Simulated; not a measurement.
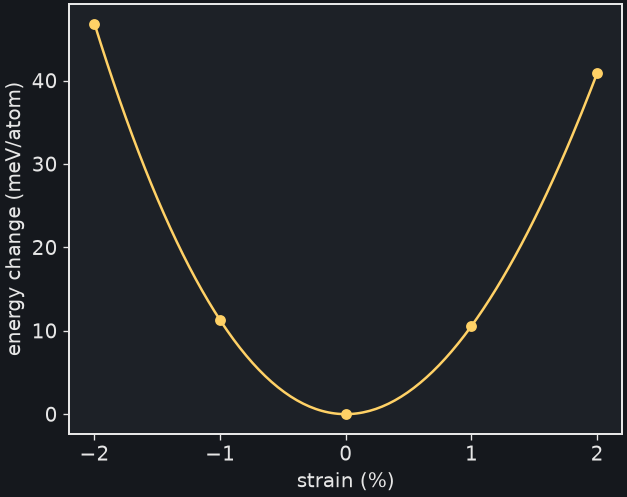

The figure shows the energy change against strain for W₃N₄, space group Pm-3m (No. 221).

The given structure:
```yaml
crystal:
  lattice:
    - [4.17987, 0.00000, 0.00000]
    - [0.00000, 4.17987, 0.00000]
    - [0.00000, 0.00000, 4.17987]
  atoms:
    - { symbol: W, position: [0.50000, 0.50000, 0.00000] }
    - { symbol: W, position: [0.00000, 0.50000, 0.50000] }
    - { symbol: W, position: [0.50000, 0.00000, 0.50000] }
    - { symbol: N, position: [0.50000, 0.50000, 0.50000] }
    - { symbol: N, position: [0.50000, 0.00000, 0.00000] }
    - { symbol: N, position: [0.00000, 0.50000, 0.00000] }
    - { symbol: N, position: [0.00000, 0.00000, 0.50000] }
```

Computed with an electronic-structure code: energy, stress and cell of a relaxed crystal along a series of strains, atoms and what the cell freedom names relaxed within the symmetry; stress is positive in compression; plane waves with PAW datasets, Γ-centred k mesh; energies extrapolated to zero smearing. Level: PBEsol, no spin polarisation.

wave cutoff 420 eV; k mesh 8×8×8; occupations Gaussian; smearing width 0.1 eV; strain kind isotropic; cell freedom cell held, all vectors scaled.

From this curve and the settings, what does the calculation give for the stress xx at the same points?

The stress xx falls from 25.88 GPa at strain −2 % to −19.40 GPa at 2 %, and changes sign near 0 %.

```tsv
strain (%)	stress xx (GPa)
-2	25.88
-1	12.03
0	0.00
1	-10.42
2	-19.40
```

Timing: 5 timed runs behind this (PBEsol single point; inputs of 7 atoms) took 2.3 to 3.8 s of wall time each (median 2.7 s), on 2 threads of Arm Neoverse V2. Launch command: `dft run input.yaml --threads 2 --pin off --max-ram 5120MiB --backend cpu --events-out ev --progress --plain --runs-dir out`. The hosts were shared, so the times are rough. The program was a development build.
